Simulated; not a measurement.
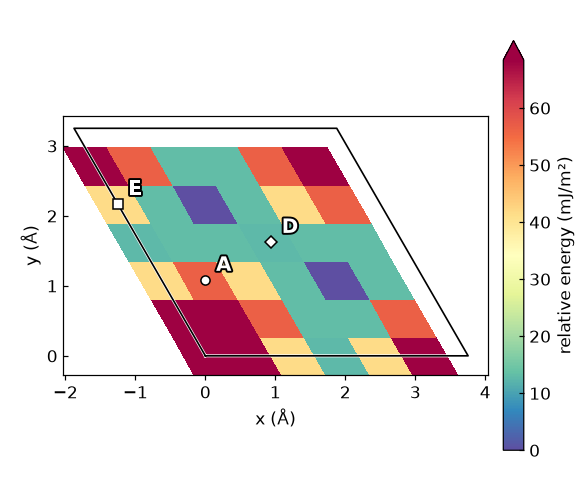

A bilayer of two ZrSe₂ sheets (1T type), the upper one turned by 180 degrees about the normal (6 atoms in the cell). The upper layer of a bilayer is slid over the lower one; relaxed at each slide: nothing; the origin of the map has Se4 above Se3; the distance between the facing planes is held at 3.16 Å. Places are given modulo a cell vector. The map is drawn in real space over the plane of the slide. Grid: 6 × 6 points; 7 points were computed and 29 follow by symmetry. Energies are in mJ/m², from the lowest grid point. At a held distance the lowest stacking need not be the one that binds best once the distance relaxes. Theory: DFT PBE+D3(BJ), scalar-relativistic, plane waves, PAW. Settings: cutoff 420 eV, k-mesh 9×9×1, gaussian smearing 0.05 eV, no spin polarisation.

Drawn: one coloured cell a grid point, the outline of one cell of the plane, one colour for all values above the top of the scale, lettered points.

> What kind of point is each of A, D, E: minimum, saddle, maximum or slope?

A: on a slope; D: saddle point; E: on a slope. (In these two coordinates alone; a stationary point may lie a little off the grid point.)

> Rank the lettered points by energy, lowest first.

D (13 mJ/m²), E (42 mJ/m²), A (56 mJ/m²).

PAW datasets: the set soft_1.

Cost: the run behind this (6 atoms in its input) took 6 min of wall time on 2 threads of Intel Xeon at 2.5 GHz (Skylake/Cascade Lake). Launch command: `dft run input.yaml --threads 2 --pin off --max-ram 6144MiB --backend cpu --events-out ev --progress --plain --runs-dir out`. The host was shared with other jobs. The program was a development build.
